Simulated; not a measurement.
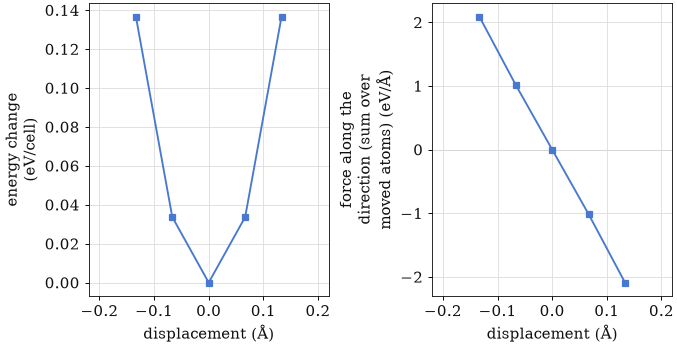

The plot gives the computed energy change and force along the direction (sum over moved atoms) against displacement for TiC, space group Fm-3m (No. 225).

Starting cell:
```
CELL_PARAMETERS angstrom
4.33292 0.00000 0.00000
0.00000 -4.33292 0.00000
0.00000 0.00000 -4.33292
ATOMIC_POSITIONS crystal
Ti 0.00000 0.00000 0.00000
Ti 0.50000 0.50000 0.00000
Ti 0.50000 0.00000 0.50000
Ti 0.00000 0.50000 0.50000
C 0.50000 0.00000 0.00000
C 0.00000 0.50000 0.00000
C 0.00000 0.00000 0.50000
C 0.50000 0.50000 0.50000
```

Calculation: one atom of a crystal moved along a line, all else fixed, by plane-wave density functional theory with PAW datasets, free energies less that of the undisturbed cell; scalar-relativistic. Level: PBE, no spin polarisation.

wave cutoff 420 eV; k mesh 14×14×14; occupations Gaussian; smearing width 0.15 eV; k shift (0, 0, 0) (mesh steps); start relaxed; moved atom 1; direction (1, 0, 0) (Cartesian unit vector).

The points at displacement −0.1333, 0.0667 and 0.2 follow from computed ones by symmetry.

The points at displacement −0.2000 Å, 0.1667 Å and 0.2000 Å are left out of the plot. What values does the calculation give there?

| displacement (Å) | energy change (eV/cell) | force along the direction (sum over moved atoms) (eV/Å) |
| --- | --- | --- |
| −0.2000 | 0.3158 | 3.31 |
| 0.1667 | 0.2162 | −2.68 |
| 0.2000 | 0.3158 | −3.31 |

Cost: 5 of the runs behind this (PBE single point; inputs of 8 atoms) took 10 to 34 s of wall time each (median 33 s), on one thread of Intel Xeon 6975P-C (Granite Rapids). Launch command: `dft run input.yaml --threads 1 --pin off --max-ram 2560MiB --backend cpu --events-out ev --progress --plain --runs-dir out`. The hosts were shared, so the times are rough. The program was a development build.
